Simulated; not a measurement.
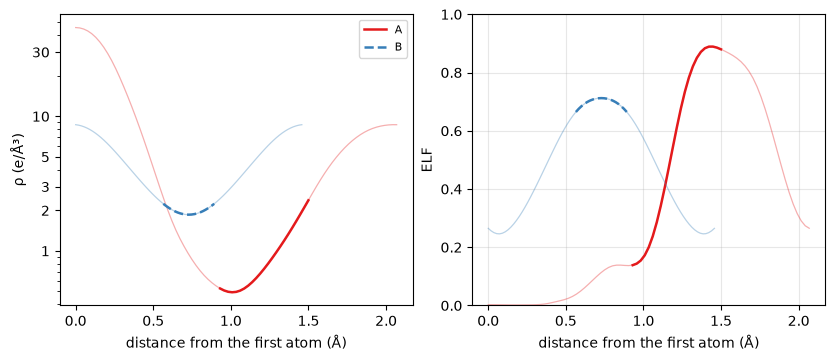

*ZnO2. Valence electron density and ELF along straight lines between neighbouring atoms. Thin, pale parts lie inside the atomic spheres.*

Space group Pa-3; a cell that goes back to a database of computed crystals (as listed there, or changed since), not necessarily the ambient phase; PAW files of the earlier set (soft_1).

All numbers below come from an electronic-structure code, DFT LDA, scalar-relativistic, plane waves, PAW.

In a PAW calculation such maps are meaningful between the atoms, not at the nuclei.

The calculation's input:

```
crystal:
  lattice:
    - [4.80231178, 0.0, 0.0]
    - [0.0, 4.80231178, 0.0]
    - [0.0, 0.0, 4.80231178]
  atoms:
    - { symbol: Zn, position: [0.0, 0.5, 0.5] }
    - { symbol: Zn, position: [0.5, 0.5, 0.0] }
    - { symbol: Zn, position: [0.5, 0.0, 0.5] }
    - { symbol: Zn, position: [0.0, 0.0, 0.0] }
    - { symbol: O, position: [0.4124106084, 0.0875893916, 0.9124106084] }
    - { symbol: O, position: [0.0875893916, 0.9124106084, 0.4124106084] }
    - { symbol: O, position: [0.9124106084, 0.4124106084, 0.0875893916] }
    - { symbol: O, position: [0.5875893916, 0.5875893916, 0.5875893916] }
    - { symbol: O, position: [0.4124106084, 0.4124106084, 0.4124106084] }
    - { symbol: O, position: [0.0875893916, 0.5875893916, 0.9124106084] }
    - { symbol: O, position: [0.9124106084, 0.0875893916, 0.5875893916] }
    - { symbol: O, position: [0.5875893916, 0.9124106084, 0.0875893916] }
basis:
  ecutwfc: 520.0
kpoints:
  mp_grid: { grid: [6, 6, 6] }
hamiltonian:
  xc: lda
  pseudopotentials: { kind: paw, paw: { folder: soft_1 } }
scf:
  occupations: { method: gaussian, width: 0.05 }
output:
  forces: true
  stress: true
  eigenvalues: true
  write_density: true
  write_potential: true
  elf: true
  volumetric_format: npy
```

Command:

```sh
dft run input.yaml --threads 4 --pin off --max-ram 8192MiB --backend cpu --events-out ev --progress --plain --runs-dir out
```

Below, planes, directions and counts refer to the conventional cell (a = 4.80 Å, b = 4.80 Å, c = 4.80 Å, α = 90.00°, β = 90.00°, γ = 90.00°).

**Which curve belongs to which contact (O–O and Zn–O)? The first atom named is at distance zero.**

Curve A: Zn–O (2.07 Å): ρ at the midpoint is about 0.5 e/Å³; the ELF peaks at about 0.90 in the valence shell of O, 0.6 Å from its nucleus, and is about 0.20 at the midpoint; no localised pair shows between them. Curve B: O–O (1.46 Å): the density is about 1.9 e/Å³ at the midpoint; the ELF peaks at about 0.70 between the atoms.

Cost: a run of the LDA single point behind this (12 atoms in its input) took 6.4 s of wall time on 4 threads of Intel Xeon Platinum 8259CL (Skylake/Cascade Lake), with a peak memory of 0.62 GiB. The host was shared, and the program was a development build.
